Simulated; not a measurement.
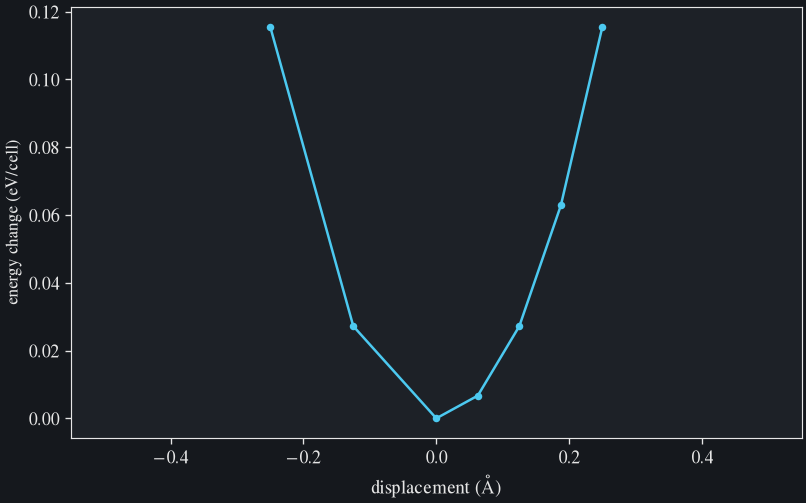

The figure shows the energy change against displacement for SrO, space group P6_3/mmc (No. 194).

Structure:
```
CELL_PARAMETERS angstrom
3.55329 0.00000 0.00000
-1.77664 3.07724 0.00000
0.00000 0.00000 6.21730
ATOMIC_POSITIONS crystal
Sr 0.33333 0.66667 0.25000
Sr 0.66667 0.33333 0.75000
O 0.00000 0.00000 0.00000
O 0.00000 0.00000 0.50000
```

Computed with an electronic-structure code: all atoms of one element of a crystal moved along a line, all else fixed, by plane-wave density functional theory with PAW datasets, free energies less that of the undisturbed cell; scalar-relativistic. Level: LDA, no spin polarisation.

wave cutoff 420 eV; k mesh 9×9×4; occupations Gaussian; smearing width 0.05 eV; k shift (0, 0, 0) (mesh steps); start as given; moved element O; direction (0, 0, 1) (Cartesian unit vector).

The points at displacement −0.375, −0.125, 0.25 and 0.5 follow from computed ones by symmetry.

The points at displacement −0.5000 Å, −0.3750 Å, 0.3125 Å, 0.3750 Å, 0.4375 Å and 0.5000 Å are left out of the plot. What values does the calculation give there?

```tsv
displacement (Å)	energy change (eV/cell)
-0.5000	0.5455
-0.3750	0.2817
0.3125	0.1876
0.3750	0.2817
0.4375	0.4003
0.5000	0.5455
```

Caveats: odd k mesh can miss points on the zone edge; reference crystal is not relaxed.

Cost: 9 of the runs behind this (LDA single point; inputs of 4 atoms) took 2.5 to 3.8 s of wall time each (median 3.5 s), on one thread (processor not recorded). The program was a development build.
